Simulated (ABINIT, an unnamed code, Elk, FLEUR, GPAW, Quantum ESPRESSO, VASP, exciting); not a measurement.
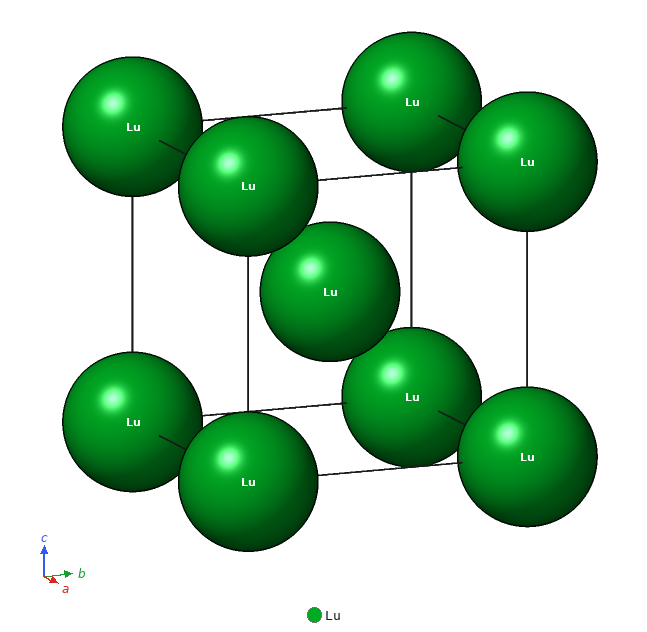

Lu, body-centred cubic (W type), space group Im-3m (No. 229), a = 3.908 Å, b = 3.908 Å, c = 3.908 Å, α = 90.00°, β = 90.00°, γ = 90.00° (29.85 Å³/atom). The crystal in a spheres-only representation, seen slightly off an axis. The edges of the conventional unit cell are marked. The cell is a structure listed in the Materials Project. This isn't the form of Lu at room conditions, which is hcp.

The cell was scaled uniformly, at fixed shape and fractional positions, in eight programs or potential sets. Alike in all runs: functional PBE; k mesh 10 × 10 × 10 on the run's cell of 1 atom; occupations fermi-dirac, width 0.05 eV; no spin polarisation; no spin-orbit coupling.

Energies from ABINIT (JTH PAW PBE v2.0):

| volume (Å³/atom) | E − E(lowest point) (meV/atom) |
| --- | --- |
| 28.056 | 10.59 |
| 28.653 | 3.38 |
| 29.250 | 0.00 |
| 29.847 | 0.18 |
| 30.444 | 3.50 |
| 31.041 | 9.84 |
| 31.638 | 18.69 |

Fit a third-order Birch-Murnaghan equation of state to these points.

V0 = 29.52 Å³/atom (a0 = 3.894 Å), B0 = 44.7 GPa and B0′ = 3.8. V0 lies 1.1 % below the volume of the cell as given.

The same fit in all programs:

```tsv
program	V0 (Å³/atom)	a0 (Å)	B0 (GPa)	B0′
ABINIT (JTH PAW PBE v2.0)	29.52	3.894	44.7	3.8
FLEUR (all-electron)	29.56	3.896	43.5	3.7
GPAW (PAW data 1.2.1)	29.68	3.901	43.8	3.6
VASP (PBE potentials, release 64 Lu)	29.71	3.902	43.7	3.5
exciting (all-electron)	29.49	3.893	43.7	5.4
unnamed-code LAPW (all-electron)	29.59	3.897	43.8	3.6
Quantum ESPRESSO (SSSP 1.3 efficiency)	29.60	3.897	44.1	3.6
Elk (all-electron)	?	?	?	?
```

Estimate the row of Elk (all-electron).

V0 = 29.57 Å³/atom, a0 = 3.896 Å, B0 = 43.8 GPa and B0′ = 3.6. The other rows span 29.49 to 29.71 Å³/atom and 43.5 to 44.7 GPa.

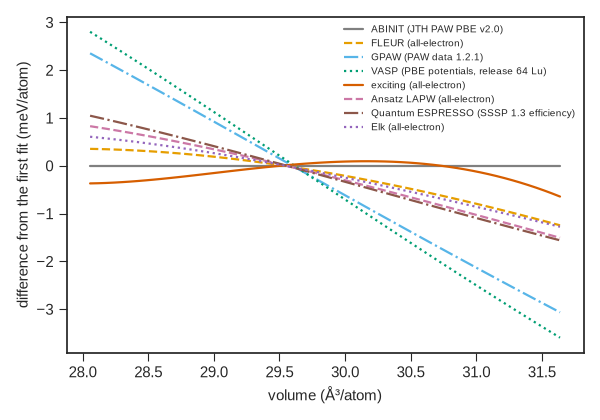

Each fitted curve, counted from its own minimum, less that of ABINIT (JTH PAW PBE v2.0). With one functional throughout, the spread comes from potentials, basis sets and numerical settings; B0′ is uncertain by a few tenths over so narrow a range. That of exciting (all-electron) lies further off, for reasons not traced.

Notes on single rows: GPAW (PAW data 1.2.1): one-centre terms of the f shell are cut off.

Wall time: PBE equation of state in the unnamed code, 87 s on one thread. Time covers all that its run computed. The hosts were shared with other jobs. The unnamed code was a development build. The version of Quantum ESPRESSO was 7.5.
